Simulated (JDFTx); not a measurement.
# In (P6_3/mmc) in JDFTx: equation of state

How stiff is In in PBEsol, and what volume does it want? The cell is scaled to several volumes.

Everything below comes from runs of JDFTx 1.7.0 (patched build). Logs are shortened: lines on timing, memory, paths and dates and some standing lists are left out, and cuts for length are marked. The log counts tension as positive stress, the text compression.

### Step 1. The structure

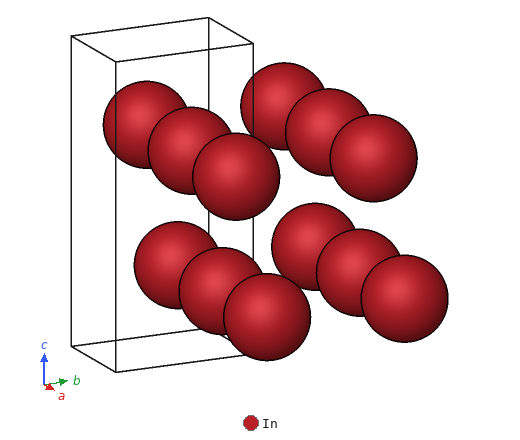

The structure, seen slightly off an axis (indium red).

This isn't the form of In at room conditions, which is tetragonal.

### Step 2. Equation of state, PBEsol, 24.95 Å³/atom (volume scaled by 0.94)

Input file In.in:

```
lattice \
    6.1744808563    -3.0872404280     0.0000000000 \
    0.0000000000     5.3472572768     0.0000000000 \
    0.0000000000     0.0000000000    10.1982469468
coords-type Lattice
ion In     0.6666666667     0.3333333333     0.7500000000 1
ion In     0.3333333333     0.6666666667     0.2500000000 1

ion-species pseudo/In.upf
elec-cutoff 35 280
elec-ex-corr gga-PBEsol
kpoint-folding 9 9 5
elec-smearing Fermi 0.0018374661
elec-n-bands 19
electronic-SCF nIterations 100 energyDiffThreshold 1e-09
electronic-minimize nIterations 30 energyDiffThreshold 1e-7
forces-output-coords Cartesian

dump-name run.$VAR
dump End Ecomponents EigStats BandEigs Kpoints Forces Stress
```

Potentials or basis: PseudoDojo-SR-PBEsol-0.4.1-standard with smoothed tails.

Run with:

```bash
$ jdftx -c 1 -i In.in -o In.out
```

The program printed:

```text
*************** JDFTx 1.7.0 (patched build) ***************

Input parsed successfully to the following command list (including defaults):
[... the input with its defaults ...]

---------- Setting up symmetries ----------

Found 24 point-group symmetries of the bravais lattice
Found 24 space-group symmetries with basis
Applied RMS atom displacement 3.56484e-10 bohrs to make symmetries exact.

---------- Initializing the Grid ----------
R =
[      6.17448     -3.08724            0  ]
[            0      5.34726            0  ]
[            0            0      10.1982  ]
unit cell volume = 336.711
G =
[    1.01761   0.587515         -0  ]
[          0    1.17503          0  ]
[          0         -0   0.616104  ]
Minimum fftbox size, Smin = [  48  48  80  ]
Chosen fftbox size, S = [  48  48  80  ]

---------- Initializing tighter grid for wavefunction operations ----------
R =
[      6.17448     -3.08724            0  ]
[            0      5.34726            0  ]
[            0            0      10.1982  ]
unit cell volume = 336.711
G =
[    1.01761   0.587515         -0  ]
[          0    1.17503          0  ]
[          0         -0   0.616104  ]
Minimum fftbox size, Smin = [  36  36  56  ]
Chosen fftbox size, S = [  36  36  56  ]

---------- Exchange Correlation functional ----------
Initalized PBEsol GGA exchange.
Initalized PBEsol GGA correlation.

---------- Setting up pseudopotentials ----------
Width of ionic core gaussian charges (only for fluid interactions / plotting) set to 0

Reading pseudopotential file 'pseudo/In.upf':
  'In' pseudopotential, 'PBESOL' functional
  Generated using ONCVPSP code by D. R. Hamann
  13 valence electrons, 3 orbitals, 6 projectors, 1001 radial grid points, with lMax = 2
    4D    l: 2   occupation: 10.0   eigenvalue: -0.683211
    5S    l: 0   occupation:  2.0   eigenvalue: -0.303394
    5P    l: 1   occupation:  1.0   eigenvalue: -0.092565
  Core radius for overlap checks: 2.17 bohrs.

Initialized 1 species with 2 total atoms.

Folded 1 k-points by 9x9x5 to 405 k-points.

---------- Setting up k-points, bands, fillings ----------
Reduced to 36 k-points under symmetry.
Computing the number of bands and number of electrons
Calculating initial fillings.
nElectrons:  26.000000   nBands: 19   nStates: 36

----- Setting up reduced wavefunction bases (one per k-point) -----
average nbasis = 3329.637 , ideal nbasis = 3330.068

---------- Setting up ewald sum ----------
Optimum gaussian width for ewald sums = 2.472620 bohr.
Real space sum over 1521 unit cells with max indices [  6  6  4  ]
Reciprocal space sum over 2057 terms with max indices [  5  5  8  ]

---------- Allocating electronic variables ----------
Initializing wave functions:  linear combination of atomic orbitals
Note: number of bands (19) exceeds available atomic orbitals (18)
In pseudo-atom occupations:   s ( 2 )  p ( 1 )  d ( 10 )
	FillingsUpdate:  mu: +0.427168431  nElectrons: 26.000000
LCAOMinimize: Iter:   0  F: -113.2713547038629400  |grad|_K:  8.026e-05  alpha:  1.000e+00
	FillingsUpdate:  mu: +0.427268271  nElectrons: 26.000000
LCAOMinimize: Iter:   1  F: -113.2713922592845677  |grad|_K:  6.852e-07  alpha:  8.988e-01  linmin: -5.563e-02  cgtest:  7.277e-01
LCAOMinimize: Encountered beta<0, resetting CG.
	FillingsUpdate:  mu: +0.427269049  nElectrons: 26.000000
LCAOMinimize: Iter:   2  F: -113.2713922620750964  |grad|_K:  2.366e-08  alpha:  9.144e-01  linmin: -7.982e-04  cgtest:  1.396e-02
	FillingsUpdate:  mu: +0.427269050  nElectrons: 26.000000
LCAOMinimize: Iter:   3  F: -113.2713922620778817  |grad|_K:  6.812e-09  alpha:  6.953e-01  linmin: -1.555e-01  cgtest:  9.969e-01
LCAOMinimize: Encountered beta<0, resetting CG.
LCAOMinimize: Converged (|Delta F|<1.000000e-06 for 2 iters).

-------- Electronic minimization -----------
Will mix electronic density at each iteration.
	FillingsUpdate:  mu: +0.427269050  nElectrons: 26.000000
	FillingsUpdate:  mu: +0.410828907  nElectrons: 26.000000
SCF: Cycle:  0   F: -113.309863996512902   dF: -3.847e-02   |Residual|: 2.383e-02   |deigs|: 1.263e-01
	FillingsUpdate:  mu: +0.409800488  nElectrons: 26.000000
SCF: Cycle:  1   F: -113.310665952719290   dF: -8.020e-04   |Residual|: 1.087e-02   |deigs|: 6.050e-03
	FillingsUpdate:  mu: +0.409131957  nElectrons: 26.000000
SCF: Cycle:  2   F: -113.310814261523959   dF: -1.483e-04   |Residual|: 5.232e-03   |deigs|: 3.451e-03
	FillingsUpdate:  mu: +0.409029911  nElectrons: 26.000000
SCF: Cycle:  3   F: -113.310816909398937   dF: -2.648e-06   |Residual|: 3.789e-03   |deigs|: 9.817e-04
	FillingsUpdate:  mu: +0.408966787  nElectrons: 26.000000
SCF: Cycle:  4   F: -113.310827900106162   dF: -1.099e-05   |Residual|: 8.323e-04   |deigs|: 7.606e-04
	FillingsUpdate:  mu: +0.408958551  nElectrons: 26.000000
SCF: Cycle:  5   F: -113.310829902480393   dF: -2.002e-06   |Residual|: 3.006e-04   |deigs|: 8.249e-05
	FillingsUpdate:  mu: +0.408951947  nElectrons: 26.000000
SCF: Cycle:  6   F: -113.310831559431051   dF: -1.657e-06   |Residual|: 2.554e-04   |deigs|: 8.663e-05
	FillingsUpdate:  mu: +0.408952337  nElectrons: 26.000000
SCF: Cycle:  7   F: -113.310831972861536   dF: -4.134e-07   |Residual|: 2.677e-04   |deigs|: 1.443e-05
	FillingsUpdate:  mu: +0.408953526  nElectrons: 26.000000
SCF: Cycle:  8   F: -113.310832292462834   dF: -3.196e-07   |Residual|: 1.755e-04   |deigs|: 2.786e-05
	FillingsUpdate:  mu: +0.408955700  nElectrons: 26.000000
SCF: Cycle:  9   F: -113.310832436687804   dF: -1.442e-07   |Residual|: 1.096e-05   |deigs|: 3.667e-05
	FillingsUpdate:  mu: +0.408957127  nElectrons: 26.000000
SCF: Cycle: 10   F: -113.310832499970914   dF: -6.328e-08   |Residual|: 5.852e-05   |deigs|: 2.588e-05
	FillingsUpdate:  mu: +0.408956471  nElectrons: 26.000000
SCF: Cycle: 11   F: -113.310832535152272   dF: -3.518e-08   |Residual|: 1.193e-05   |deigs|: 2.794e-05
	FillingsUpdate:  mu: +0.408956109  nElectrons: 26.000000
SCF: Cycle: 12   F: -113.310832551065573   dF: -1.591e-08   |Residual|: 1.758e-05   |deigs|: 1.815e-05
	FillingsUpdate:  mu: +0.408956070  nElectrons: 26.000000
SCF: Cycle: 13   F: -113.310832559254038   dF: -8.188e-09   |Residual|: 1.348e-05   |deigs|: 2.101e-05
	FillingsUpdate:  mu: +0.408956211  nElectrons: 26.000000
SCF: Cycle: 14   F: -113.310832564911919   dF: -5.658e-09   |Residual|: 2.096e-06   |deigs|: 2.137e-05
	FillingsUpdate:  mu: +0.408956220  nElectrons: 26.000000
SCF: Cycle: 15   F: -113.310832567002407   dF: -2.090e-09   |Residual|: 2.864e-07   |deigs|: 1.128e-05
	FillingsUpdate:  mu: +0.408956222  nElectrons: 26.000000
SCF: Cycle: 16   F: -113.310832568559718   dF: -1.557e-09   |Residual|: 2.791e-07   |deigs|: 3.626e-05
	FillingsUpdate:  mu: +0.408956215  nElectrons: 26.000000
SCF: Cycle: 17   F: -113.310832569329847   dF: -7.701e-10   |Residual|: 2.633e-07   |deigs|: 4.003e-05
	FillingsUpdate:  mu: +0.408956210  nElectrons: 26.000000
SCF: Cycle: 18   F: -113.310832569838269   dF: -5.084e-10   |Residual|: 1.066e-06   |deigs|: 3.795e-05
SCF: Converged (|Delta E|<1.000000e-09 for 2 iters).

Setting wave functions to eigenvectors of Hamiltonian

# Stress tensor in Cartesian coordinates [Eh/a0^3]:
[ -5.59417e-05            0            0  ]
[            0 -5.59417e-05            0  ]
[            0            0 -2.31523e-05  ]

# Ionic positions in lattice coordinates:
ion In   0.666666666666667   0.333333333333333   0.750000000000000 1
ion In   0.333333333333333   0.666666666666667   0.250000000000000 1

# Forces in Cartesian coordinates:
force In  -0.000000000000000  -0.000000000000000   0.000000000000000 1
force In  -0.000000000000000   0.000000000000000   0.000000000000000 1

# Energy components:
   Eewald =      -88.3949963510741554
       EH =       26.6484952511217585
     Eloc =      -85.2961821645805287
      Enl =      -29.3799424394600024
      Exc =      -39.6643668204675990
 Exc_core =       19.2832933033868379
       KE =       83.4932737072258675
-------------------------------------
     Etot =     -113.3104255138477896
       TS =        0.0004070559904782
-------------------------------------
        F =     -113.3108325698382686

IonicMinimize: Iter:   0  F: -113.310832569838269  |grad|_K:       -nan
IonicMinimize: None of the convergence criteria satisfied after 0 iterations.

#--- Lowdin population analysis ---
# oxidation-state In +0.015 +0.015

Dumping 'run.eigStats' ...
	eMin: -0.139491 at state 12 ( [ +0.000000 +0.444444 +0.000000 ] spin 0 )
	HOMO: +0.407484 at state 31 ( [ +0.222222 +0.333333 +0.200000 ] spin 0 )
	mu  : +0.408956
	LUMO: +0.410941 at state 35 ( [ +0.333333 +0.333333 +0.400000 ] spin 0 )
	eMax: +0.834219 at state 1 ( [ +0.000000 +0.000000 +0.200000 ] spin 0 )
	HOMO-LUMO gap: +0.003457
	Optical gap  : +0.027380 at state 27 ( [ +0.222222 +0.222222 +0.000000 ] spin 0 )
Done!
```

It took 47 s on 1 thread of AMD EPYC 9R45 (Zen 5), shared host; peak memory 0.17 GiB.

What came out:

```
Free energy            : -3083.3448 eV
Pressure               : 1.3 GPa
Band gap on the k mesh : none (metal or under the smearing width)
```

### Step 3. Equation of state, PBEsol, 25.48 Å³/atom (volume scaled by 0.96)

In.in, as its differences from that of step 2:

```diff
@@ -1,5 +1,5 @@
 lattice \
-    6.1744808563    -3.0872404280     0.0000000000 \
-    0.0000000000     5.3472572768     0.0000000000 \
-    0.0000000000     0.0000000000    10.1982469468
+    6.2179645484    -3.1089822742     0.0000000000 \
+    0.0000000000     5.3849152588     0.0000000000 \
+    0.0000000000     0.0000000000    10.2700679535
 coords-type Lattice
```

Potentials or basis: PseudoDojo-SR-PBEsol-0.4.1-standard with smoothed tails.

Run with:

```bash
$ jdftx -c 1 -i In.in -o In.out
```

The program printed:

```text
*************** JDFTx 1.7.0 (patched build) ***************

Input parsed successfully to the following command list (including defaults):
[... the input with its defaults ...]

---------- Setting up symmetries ----------

Found 24 point-group symmetries of the bravais lattice
Found 24 space-group symmetries with basis
Applied RMS atom displacement 3.58994e-10 bohrs to make symmetries exact.

---------- Initializing the Grid ----------
R =
[      6.21796     -3.10898            0  ]
[            0      5.38492            0  ]
[            0            0      10.2701  ]
unit cell volume = 343.875
G =
[    1.01049   0.583406         -0  ]
[          0    1.16681          0  ]
[          0         -0   0.611796  ]
Minimum fftbox size, Smin = [  48  48  80  ]
Chosen fftbox size, S = [  48  48  80  ]

---------- Initializing tighter grid for wavefunction operations ----------
R =
[      6.21796     -3.10898            0  ]
[            0      5.38492            0  ]
[            0            0      10.2701  ]
unit cell volume = 343.875
G =
[    1.01049   0.583406         -0  ]
[          0    1.16681          0  ]
[          0         -0   0.611796  ]
Minimum fftbox size, Smin = [  36  36  56  ]
[... 77 lines left out ...]
SCF: Cycle: 11   F: -113.311030407893128   dF: -3.627e-08   |Residual|: 1.825e-06   |deigs|: 3.119e-05
	FillingsUpdate:  mu: +0.397325721  nElectrons: 26.000000
SCF: Cycle: 12   F: -113.311030422007263   dF: -1.411e-08   |Residual|: 1.546e-05   |deigs|: 2.906e-05
	FillingsUpdate:  mu: +0.397325775  nElectrons: 26.000000
SCF: Cycle: 13   F: -113.311030430691460   dF: -8.684e-09   |Residual|: 9.505e-06   |deigs|: 2.954e-05
	FillingsUpdate:  mu: +0.397325877  nElectrons: 26.000000
SCF: Cycle: 14   F: -113.311030435048593   dF: -4.357e-09   |Residual|: 1.668e-06   |deigs|: 3.326e-05
	FillingsUpdate:  mu: +0.397325835  nElectrons: 26.000000
SCF: Cycle: 15   F: -113.311030437181969   dF: -2.133e-09   |Residual|: 1.084e-06   |deigs|: 3.127e-05
	FillingsUpdate:  mu: +0.397325832  nElectrons: 26.000000
SCF: Cycle: 16   F: -113.311030438512560   dF: -1.331e-09   |Residual|: 2.410e-07   |deigs|: 2.732e-05
	FillingsUpdate:  mu: +0.397325830  nElectrons: 26.000000
SCF: Cycle: 17   F: -113.311030439111391   dF: -5.988e-10   |Residual|: 4.748e-07   |deigs|: 2.220e-05
	FillingsUpdate:  mu: +0.397325830  nElectrons: 26.000000
SCF: Cycle: 18   F: -113.311030439492470   dF: -3.811e-10   |Residual|: 2.322e-07   |deigs|: 1.762e-05
SCF: Converged (|Delta E|<1.000000e-09 for 2 iters).

Setting wave functions to eigenvectors of Hamiltonian

# Stress tensor in Cartesian coordinates [Eh/a0^3]:
[ -1.85821e-05            0            0  ]
[            0 -1.85821e-05            0  ]
[            0            0  6.23735e-06  ]

# Ionic positions in lattice coordinates:
ion In   0.666666666666667   0.333333333333333   0.750000000000000 1
ion In   0.333333333333333   0.666666666666667   0.250000000000000 1

# Forces in Cartesian coordinates:
force In  -0.000000000000000   0.000000000000000  -0.000000000000000 1
force In   0.000000000000000   0.000000000000000  -0.000000000000000 1

# Energy components:
   Eewald =      -87.7768293003517073
       EH =       26.9903650267180737
     Eloc =      -86.2493433023142444
      Enl =      -29.3885004038517437
      Exc =      -39.6542409164867564
 Exc_core =       19.2832930905443227
       KE =       83.4846600265436081
-------------------------------------
     Etot =     -113.3105957791984082
       TS =        0.0004346602940652
-------------------------------------
        F =     -113.3110304394924697

IonicMinimize: Iter:   0  F: -113.311030439492470  |grad|_K:       -nan
IonicMinimize: None of the convergence criteria satisfied after 0 iterations.

#--- Lowdin population analysis ---
# oxidation-state In +0.015 +0.015

Dumping 'run.eigStats' ...
	eMin: -0.149478 at state 12 ( [ +0.000000 +0.444444 +0.000000 ] spin 0 )
	HOMO: +0.396069 at state 31 ( [ +0.222222 +0.333333 +0.200000 ] spin 0 )
	mu  : +0.397326
	LUMO: +0.400219 at state 13 ( [ +0.000000 +0.444444 +0.200000 ] spin 0 )
	eMax: +0.814478 at state 2 ( [ +0.000000 +0.000000 +0.400000 ] spin 0 )
	HOMO-LUMO gap: +0.004149
	Optical gap  : +0.026981 at state 27 ( [ +0.222222 +0.222222 +0.000000 ] spin 0 )
Done!
[note: the HOMO, LUMO and gaps printed at the end count levels as full or empty at half filling, so they show a gap where a level is partly filled]
```

Run time: 47 s. Hardware: 1 thread of AMD EPYC 9R45 (Zen 5), shared host; peak memory 0.17 GiB.

Results:

```
Free energy            : -3083.3502 eV
Pressure               : 0.3 GPa
Band gap on the k mesh : none (metal or under the smearing width)
```

### Step 4. Equation of state, PBEsol, 26.01 Å³/atom (volume scaled by 0.98)

In.in, as its differences from that of step 3:

```diff
@@ -1,5 +1,5 @@
 lattice \
-    6.2179645484    -3.1089822742     0.0000000000 \
-    0.0000000000     5.3849152588     0.0000000000 \
-    0.0000000000     0.0000000000    10.2700679535
+    6.2608484178    -3.1304242089     0.0000000000 \
+    0.0000000000     5.4220537791     0.0000000000 \
+    0.0000000000     0.0000000000    10.3408982467
 coords-type Lattice
```

Run with:

```bash
$ jdftx -c 1 -i In.in -o In.out
```

It took 47 s on 1 thread of AMD EPYC 9R45 (Zen 5), shared host; peak memory 0.17 GiB.

Results (log left out):

| Quantity | Value |
| --- | --- |
| Free energy | -3083.3493 eV |
| Pressure | -0.6 GPa |
| Band gap on the k mesh | none (metal or under the smearing width) |

### Step 5. Equation of state, PBEsol, 26.54 Å³/atom

In.in, as its differences from that of step 4:

```diff
@@ -1,5 +1,5 @@
 lattice \
-    6.2608484178    -3.1304242089     0.0000000000 \
-    0.0000000000     5.4220537791     0.0000000000 \
-    0.0000000000     0.0000000000    10.3408982467
+    6.3031527308    -3.1515763654     0.0000000000 \
+    0.0000000000     5.4586903889     0.0000000000 \
+    0.0000000000     0.0000000000    10.4107713002
 coords-type Lattice
```

Run with:

```bash
$ jdftx -c 1 -i In.in -o In.out
```

It took 45 s on 1 thread of AMD EPYC 9R45 (Zen 5), shared host; peak memory 0.18 GiB.

The run converged. Its results:

```
Free energy            : -3083.3428 eV
Pressure               : -1.4 GPa
Band gap on the k mesh : none (metal or under the smearing width)
```

### Step 6. Equation of state, PBEsol, 27.07 Å³/atom (volume scaled by 1.02)

In.in, as its differences from that of step 5:

```diff
@@ -1,5 +1,5 @@
 lattice \
-    6.3031527308    -3.1515763654     0.0000000000 \
-    0.0000000000     5.4586903889     0.0000000000 \
-    0.0000000000     0.0000000000    10.4107713002
+    6.3448966808    -3.1724483404     0.0000000000 \
+    0.0000000000     5.4948417099     0.0000000000 \
+    0.0000000000     0.0000000000    10.4797188149
 coords-type Lattice
```

Potentials or basis: PseudoDojo-SR-PBEsol-0.4.1-standard with smoothed tails.

Run with:

```bash
$ jdftx -c 1 -i In.in -o In.out
```

It took 43 s on 1 thread of AMD EPYC 9R45 (Zen 5), shared host; peak memory 0.18 GiB.

The run converged. Its results:

- Free energy: -3083.3316 eV
- Pressure: -2.0 GPa
- Band gap on the k mesh: none (metal or under the smearing width)

### Step 7. Equation of state, PBEsol, 27.60 Å³/atom (volume scaled by 1.04)

In.in, as its differences from that of step 6:

```diff
@@ -1,5 +1,5 @@
 lattice \
-    6.3448966808    -3.1724483404     0.0000000000 \
-    0.0000000000     5.4948417099     0.0000000000 \
-    0.0000000000     0.0000000000    10.4797188149
+    6.3860984630    -3.1930492315     0.0000000000 \
+    0.0000000000     5.5305235001     0.0000000000 \
+    0.0000000000     0.0000000000    10.5477708439
 coords-type Lattice
```

Run with:

```bash
$ jdftx -c 1 -i In.in -o In.out
```

It took 45 s on 1 thread of AMD EPYC 9R45 (Zen 5), shared host; peak memory 0.18 GiB.

It converged, with:

```
Free energy            : -3083.3166 eV
Pressure               : -2.5 GPa
Band gap on the k mesh : none (metal or under the smearing width)
```

### Step 8. Equation of state, PBEsol, 28.13 Å³/atom (volume scaled by 1.06)

In.in, as its differences from that of step 7:

```diff
@@ -1,5 +1,5 @@
 lattice \
-    6.3860984630    -3.1930492315     0.0000000000 \
-    0.0000000000     5.5305235001     0.0000000000 \
-    0.0000000000     0.0000000000    10.5477708439
+    6.4267753460    -3.2133876731     0.0000000000 \
+    0.0000000000     5.5657507142     0.0000000000 \
+    0.0000000000     0.0000000000    10.6149559090
 coords-type Lattice
```

Run with:

```bash
$ jdftx -c 1 -i In.in -o In.out
```

It took 46 s on 1 thread of AMD EPYC 9R45 (Zen 5), shared host; peak memory 0.19 GiB.

It converged, with:

* Free energy: -3083.2981 eV
* Pressure: -3.0 GPa
* Band gap on the k mesh: none (metal or under the smearing width)

### Step 9. Equation of state, PBEsol

Potentials or basis: PseudoDojo-SR-PBEsol-0.4.1-standard with smoothed tails.

This step only gathers the single runs of the series.

What came out:

* Equilibrium volume: 25.65 Å³/atom
* Bulk modulus at fixed shape and positions: 44 GPa
* Pressure derivative of the bulk modulus: 6.5

Energy against volume, from the lowest point:
| volume (Å³/atom) | energy (meV/atom) |
| --- | --- |
| 24.948 | 2.69 |
| 25.478 | 0.00 |
| 26.009 | 0.48 |
| 26.540 | 3.71 |
| 27.071 | 9.28 |
| 27.602 | 16.82 |
| 28.133 | 26.04 |

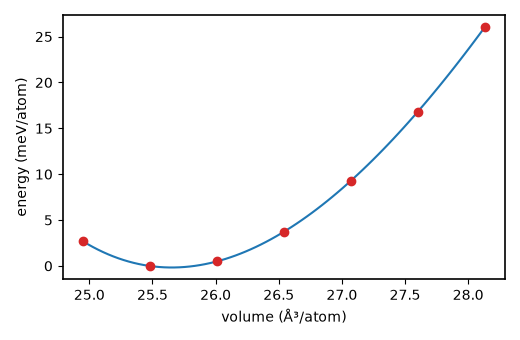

The points and the Birch-Murnaghan fit.

Caveat: the cell was scaled at fixed shape and fractional positions, which overstates the stiffness of a crystal with free parameters, most of all of layers and chains.
